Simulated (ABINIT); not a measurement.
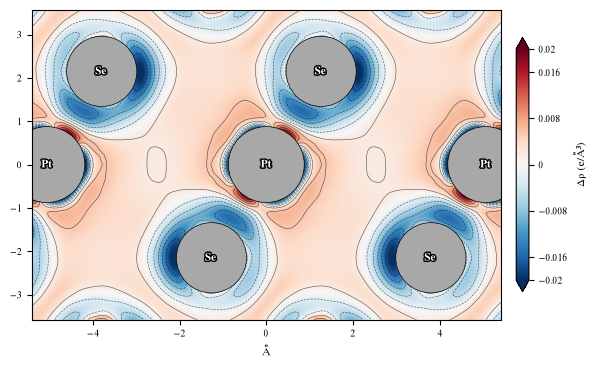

PtSe2. Difference of the valence pseudo-densities of two functionals at the same geometry, on the (110) plane of the calculation cell: one of LDA and r2SCAN less the other.

Space group P-3m1.

Both computed with ABINIT (plane waves, PAW), on the same k-point mesh. Grey discs cover the atomic cores.

```
CELL_PARAMETERS angstrom
3.72400 0.00000 0.00000
-1.86200 3.22508 0.00000
0.00000 0.00000 5.06200
ATOMIC_POSITIONS crystal
Pt 0.00000 0.00000 0.00000
Se 0.66667 0.33333 0.75000
Se 0.33333 0.66667 0.25000
```

Q: Which was subtracted from which, and what does the map show?

A: It is LDA less r2SCAN. Against r2SCAN, LDA gives more density around Pt (+0.005 e/Å³ on average at 1.0 Å from the nucleus), less density around Se (−0.009 e/Å³ on average at 1.0 Å from the nucleus), more density in the space between the atoms (+0.003 e/Å³ on average) and a change of −0.009 e/Å³ at the midpoint of Pt–Se.

Wall-clock times with 3 atoms in the input: LDA single point, 54 s; r2SCAN single point, 2.7 min. They ran on one thread of Arm Neoverse V1. Launch command: `abinit run.abi > log 2>&1`. Each time covers all that its run computed. The hosts were shared, so the times are rough.
